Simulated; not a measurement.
```yaml
crystal:
  lattice:
    - [3.86094, 0.00000, 0.00000]
    - [0.00000, 3.86094, 0.00000]
    - [0.00000, 0.00000, 3.86094]
  atoms:
    - { symbol: Ce, position: [0.00000, 0.00000, 0.00000] }
    - { symbol: Te, position: [0.50000, 0.50000, 0.50000] }
```

Space group Pm-3m; spin-polarised. No gap opens at this level; semilocal functionals can close small gaps. Net moment 1.8 μB in the 2-atom cell of the calculation; other magnetic orders weren't tried. The f shell is treated without a Hubbard term, which puts its levels too near the Fermi level and can give the wrong valence. The cell comes from a database of computed structures, not from a measurement.

Computed with DFT PBE, scalar-relativistic, plane waves, PAW.

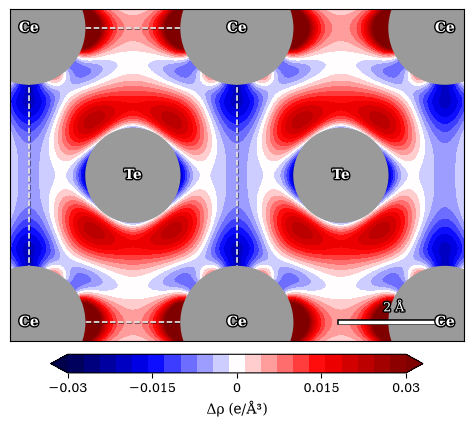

CeTe. Deformation density (self-consistent density less superposed neutral spherical atoms): a map on the (101) plane of the conventional cell, with grey discs over the atomic cores. Cores are masked to 1.0 Å (Ce) and 0.9 Å (Te).

In a PAW calculation such maps are meaningful between the atoms, not at the nuclei.

What does the deformation density say about the bonding?

Answer. Ce–Te (3.34 Å): Δρ is +0.009 e/Å³ at the midpoint, so little or no bond charge builds up halfway. Over the whole cell, outside the masked cores, the largest gain lies at the edge of the masked core of Ce, and the largest loss lies there too, in other directions. The rearranged charge, half the integral of |Δρ|, is about 0.15 e an atom. Bader charges: Ce +1.15 and Te −1.15 e.

Caution: this solution isn't shown to be the electronic ground state.

Cost of the run: 28 s on 2 threads of AMD EPYC 9R45 96-Core Processor (Zen 5), with other jobs on the host, peak memory 0.84 GiB.
